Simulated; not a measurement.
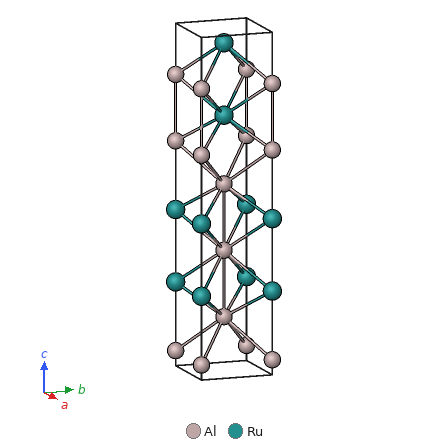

System: Al₃Ru₂, space group I4/mmm (No. 139). The picture shows the cell.

Structure:
```yaml
crystal:
  lattice:
    - [-3.07336, 0.00000, 0.00000]
    - [0.00000, -3.07336, 0.00000]
    - [0.00000, 0.00000, 14.25166]
  atoms:
    - { symbol: Al, position: [0.50000, 0.50000, 0.35030] }
    - { symbol: Al, position: [0.00000, 0.00000, 0.85030] }
    - { symbol: Al, position: [0.50000, 0.50000, 0.15656] }
    - { symbol: Al, position: [0.00000, 0.00000, 0.65656] }
    - { symbol: Al, position: [0.50000, 0.50000, 0.54404] }
    - { symbol: Al, position: [0.00000, 0.00000, 0.04404] }
    - { symbol: Ru, position: [0.00000, 0.00000, 0.45596] }
    - { symbol: Ru, position: [0.50000, 0.50000, 0.95596] }
    - { symbol: Ru, position: [0.00000, 0.00000, 0.24464] }
    - { symbol: Ru, position: [0.50000, 0.50000, 0.74464] }
```

How it was computed, with an electronic-structure code: rigid opening of a crystal across a plane by lengthening cell vector c along the normal, one cut a cell, unrelaxed, by plane-wave density functional theory with PAW datasets, free energies less that of the undisturbed cell; scalar-relativistic. Level: PBEsol, no spin polarisation.

- wave cutoff: 420 eV
- k mesh: 15×15×4
- occupations: Gaussian
- smearing width: 0.15 eV
- k shift: (0, 0, 0) (mesh steps)
- start: relaxed
- height of the cut: 0 (fraction of cell vector c)

What does the calculation give for the separation energy against opening? The opening takes the values −0.30, −0.15, 0.00, 0.25, 0.50, 0.75, 1.00, 1.50, 2.00, 3.00, 4.50, 6.00 Å.

The energy levels off at about 7750 mJ/m², the work of separating the two rigid halves, or 3880 mJ/m² for each new face on average. The energy rises on both sides of the starting structure, which is therefore the lowest of these points. The separation energy is 1013.0 mJ/m² at opening −0.30 Å and 7750.0 mJ/m² at 6.00 Å; the lowest computed point is at opening 0.00 Å (0.0 mJ/m²). The greatest sampled traction is 46.2 GPa.

```csv
opening (Å),separation energy (mJ/m²)
-0.30,1013.0
-0.15,224.3
0.00,0.0
0.25,430.2
0.50,1400.4
0.75,2550.4
1.00,3664.1
1.50,5463.4
2.00,6599.4
3.00,7513.0
4.50,7737.1
6.00,7750.0
```

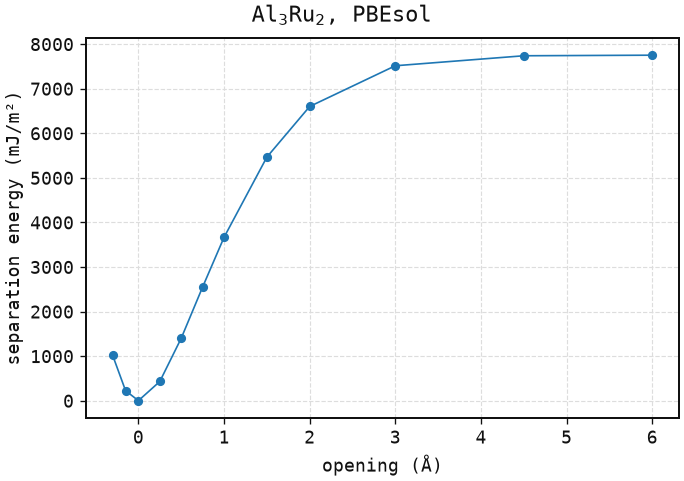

Run times: 12 of the runs behind this (PBEsol single point; inputs of 10 atoms) needed 27 to 41 s of wall time each (median 30 s), on 2 threads of Intel Xeon Platinum 8259CL (Skylake/Cascade Lake). Launch command: `dft run input.yaml --threads 2 --pin off --max-ram 5120MiB --backend cpu --events-out ev --progress --plain --runs-dir out`. The hosts were shared with other jobs. The program was a development build.
